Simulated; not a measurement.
## ZrS₂: 5 runs along one coordinate

System: ZrS₂ (P1, 3 atoms in the cell).
Method: DFT PBE, scalar-relativistic, plane waves, PAW, no spin polarisation.

The 5 runs differ only in the geometry, by a shift of atoms along one path in a fixed cell. The shift s is measured from run 3: S2 moves along the Cartesian direction (0.00, 0.00, 1.00). The structure derives from an entry of the Crystallography Open Database.

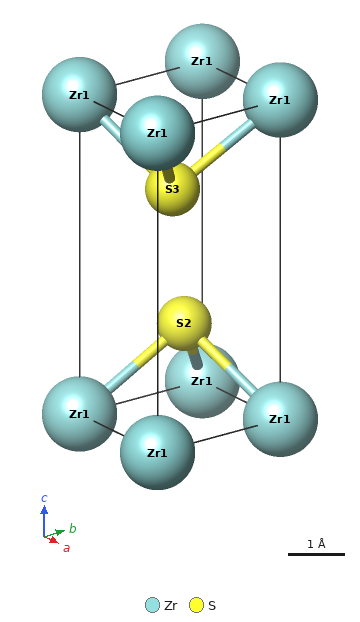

Figure 1. The structure of run 3 (ball-and-stick view of the cell of the calculation, seen slightly off an axis; atoms are numbered from 1 in the order of the input). An atom can appear more than once, as a periodic image.

**Input of run 3**
```yaml
crystal:
  lattice:
    - [3.6299990406, 0.0, 0.0]
    - [-1.8149995203, 3.1436713848, 0.0]
    - [0.0, 0.0, 5.85]
  atoms:
    - { symbol: Zr, position: [0.0, 0.0, 0.0] }
    - { symbol: S, position: [0.2920110084, 0.6666666667, 0.2492] }
    - { symbol: S, position: [0.6666666667, 0.3333333333, 0.7508] }
basis:
  ecutwfc: 420
kpoints:
  mp_grid: { grid: [12, 12, 6] }
hamiltonian:
  xc: pbe
scf:
  occupations: { method: gaussian, width: 0.05 }
output:
  forces: true
  stress: true
  eigenvalues: true
```

Command:
```bash
dft run input.yaml --threads 1 --pin off --max-ram 2560MiB --backend cpu --events-out ev --progress --plain --runs-dir out
```

Lattice vectors (Å) and fractional positions of run 3:
```
   3.629999    0.000000    0.000000
  -1.815000    3.143671    0.000000
   0.000000    0.000000    5.850000
Zr  0.000000  0.000000  0.000000
S   0.292011  0.666667  0.249200
S   0.666667  0.333333  0.750800
```

Run 2 differs from it as follows:
```diff
-    - { symbol: S, position: [0.2920110084, 0.6666666667, 0.2492] }
+    - { symbol: S, position: [0.2920110084, 0.6666666667, 0.2235589744] }
```

**Results, with one run withheld**

```csv
run,shift s of S2 (Å),"free energy per atom, from the lowest run given (meV)",pressure (GPa),gap on the mesh (eV),force along the path (eV/Å)
1,−0.3000,186.95,13.91,1.15,3.497
2,−0.1500,?,?,?,?
3,0.0000,0.00,3.46,0.73,0.284
4,0.1500,22.29,−0.53,0.59,−1.145
5,0.3000,110.97,−3.65,0.32,−2.362
```

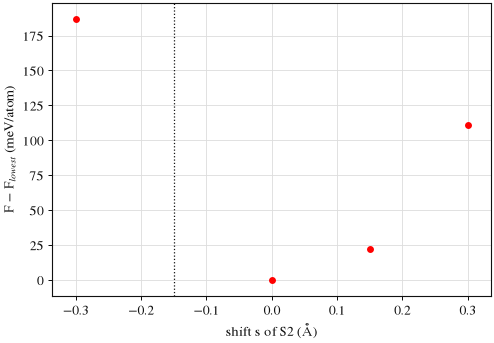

Figure 2. Free energy per atom of the runs given; the dotted line marks run 2.

Estimate the energy of run 2 from the others.

A quadratic polynomial in the coordinate, fitted to the 4 runs given, misses them by at most 2.35 meV per atom. With x = s − 0.0375, it reads F = −0.6056 − 1.7645 x + 1638.8 x² (meV per atom). At run 2 it gives 57.34 meV per atom, and the run itself gives 53.11. The slope of the fit gives a force −dF/ds of 1.849 eV/Å along the path (summed over the atoms that move), and the printed forces give 1.859 eV/Å. The fit has its minimum at s = 0.0380 Å. The gap on the mesh goes, without turning, from 1.15 eV in run 1 to 0.32 eV in run 5; run 2 has 0.92 eV. These are gaps of this functional on this mesh, which can miss the band edges; they aren't the measured gap.

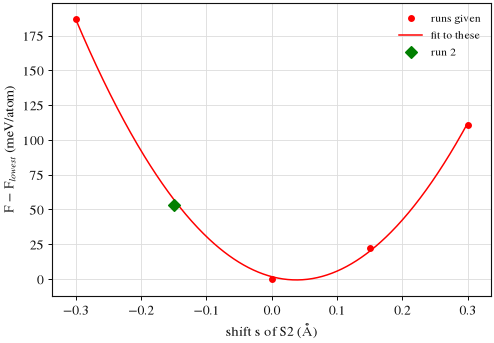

Figure 3. The fit and the withheld run.

**Output, shortened to warnings, some set-up lines, iterations and results (run 2)**
```
Basis set: ecut = 420 eV, 1303 PW (Γ), exchange–correlation on 50×50×80 points (8 copies of the dense FFT grid, shifted against one another)
Symmetry: 1 space group operations
k-points: 436 of 864 (time reversal used)
Initial density: superposition of atomic densities (neutral atoms: chi_scale 0, normalization atom), corrected by the library's trained network
[...]
SCF iter   1: F=—  HF=-5992.387942 eV  |F-HF|=—  |Δ(HF+E_count)|=         —  Δρ=1.67e-3  dr2=1.96e-3  ethr=1.77e-3  ⟨swp⟩=5.8  Hψ=39241  notcnv=0
SCF iter   2: F=—  HF=-5992.386555 eV  |F-HF|=—  |Δ(HF+E_count)|=   1.39e-3  Δρ=8.81e-4  dr2=4.60e-4  ethr=8.15e-6  ⟨swp⟩=2.2  Hψ=14200  notcnv=0
SCF iter   3: F=—  HF=-5992.386798 eV  |F-HF|=—  |Δ(HF+E_count)|=   2.43e-4  Δρ=1.62e-4  dr2=1.51e-5  ethr=1.92e-6  ⟨swp⟩=2.0  Hψ=9592  notcnv=0
SCF iter   4: F=—  HF=-5992.386894 eV  |F-HF|=—  |Δ(HF+E_count)|=   9.64e-5  Δρ=4.75e-5  dr2=2.32e-6  ethr=6.28e-8  ⟨swp⟩=2.0  Hψ=10447  notcnv=0
SCF iter   5: F=—  HF=-5992.386896 eV  |F-HF|=—  |Δ(HF+E_count)|=   1.83e-6  Δρ=1.30e-5  dr2=1.82e-7  ethr=9.66e-9  ⟨swp⟩=2.0  Hψ=9635  notcnv=0
SCF iter   6: F=-5992.386896 eV  HF=-5992.386896 eV  |F-HF|=1.60e-8  |Δ(HF+E_count)|=   1.34e-7  Δρ=5.35e-6  dr2=4.26e-8  ethr=4.17e-10  ⟨swp⟩=4.4  Hψ=24817  notcnv=0
SCF 1 converged in 6 iterations: F = -5992.386896 eV  dr2 = 4.26e-8
SCF converged after 6 iterations
Free energy (F): -5992.386896 eV
Harris-Foulkes:  -5992.386896 eV  (|F-HF|=1.60e-8)
Internal energy: -5992.386896 eV  (E = F + TS)
E sigma→0 (E₀):  -5992.386896 eV
Fermi energy:    7.762869 eV
--- Per-component energies (eV) ---
  E_band       = -160.411620
  E_kinetic    = 551.542789
  E_local      = -1349.041710  (includes V_loc(G=0)·N_el)
  E_nonlocal   = 134.900731
  E_hartree    = 480.371570
  E_xc         = -358.481405
  E_vxc        = -369.109841  (∫ρ·V_xc dr)
  E_paw        = -4154.091872  (= ΣΔE_a)
  E_vpaw       = -89.442763  (= ΣTr[D̂ρ^β])
  E_aug_tail   = 0.000027  (compensation charges beyond the density's cutoff)
  E_ewald      = -1297.587025
  E_smearing   = -0.000000  (= −TS)
  E_closure    = 0.000000  (closes the sum)
  Σ components = -5992.386896   (vs F -5992.386896, Δ=0.00e0)
--- Forces (eV/Å), atoms counted from 1 ---
  atom   1  Zr    -0.68022810     0.20164513    -1.39510085
  atom   2  S      1.14427023    -0.20880077     1.85899418
  atom   3  S     -0.46403760     0.00715521    -0.46372204
  max |Σ_I F_I| component: 1.71e-4 eV/Å
--- Stress (GPa, compression-positive) ---
        8.173994      -2.668842       5.136718
       -2.668842       7.883978      -0.692631
        5.136718      -0.692631       8.834362
  P = ⅓ Tr σ = 8.2974 GPa (82.974 kbar)
```

Timing: 5 timed runs behind this (PBE single point; inputs of 3 atoms) took 42 to 51 s of wall time each (median 48 s), on one thread of Intel Xeon Platinum 8259CL (Skylake/Cascade Lake). The hosts were shared with other jobs. The program was a development build.
